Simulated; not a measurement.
Start from this file.

```
La As
1.0
     6.12500    0.00000    0.00000
     0.00000    6.12500    0.00000
     0.00000    0.00000    6.12500
La As
4 4
Direct
  0.00000 0.00000 0.00000
  0.00000 0.50000 0.50000
  0.50000 0.00000 0.50000
  0.50000 0.50000 0.00000
  0.50000 0.00000 0.00000
  0.50000 0.50000 0.50000
  0.00000 0.00000 0.50000
  0.00000 0.50000 0.00000
```

> What crystal do these data define?

Composition: LaAs. The atoms follow space group Fm-3m (No. 225); the Bravais lattice is face-centred cubic. The arrangement is known as rock salt (NaCl type). In the cell are 4 La, 4 As, which makes 4 formula units. The coordination shell of La holds six As in an octahedral arrangement at 3.06 Å. Each As atom has six La in an octahedral arrangement at 3.06 Å around it. The bonds build a three-dimensional framework.

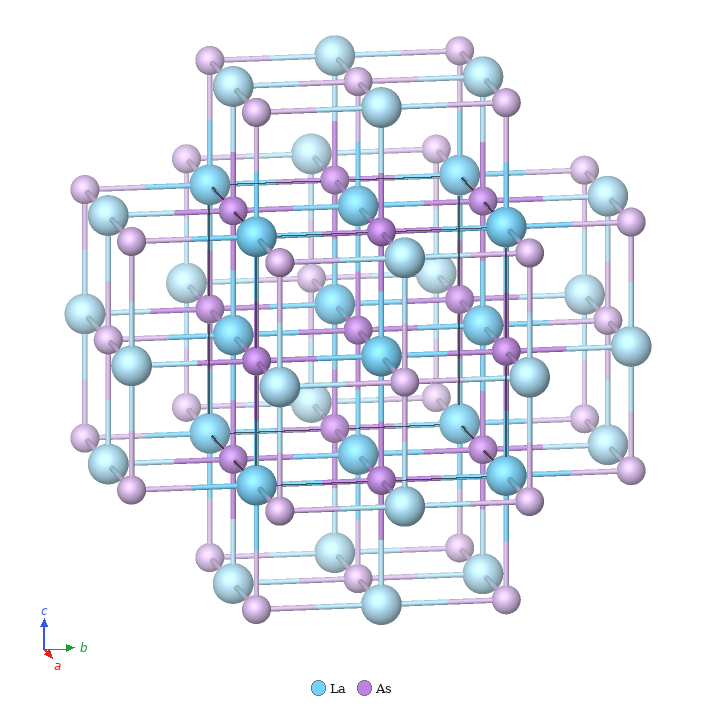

A ball-and-stick rendering, viewed slightly off an axis. One conventional unit cell is framed, with atoms on its boundary repeated. Every bond is drawn to its end, so some atoms lie outside the box, in fainter colours. Colours: lanthanum blue, arsenic purple.

The initial geometry was a structure as deposited in the Crystallography Open Database. Earlier steps of the study may have refined or changed the cell and positions. An electronic-structure calculation with the program was run on it.

Timing: the run behind this (2 atoms in its input) took 20 s on one thread (processor not recorded). The program was a development build.
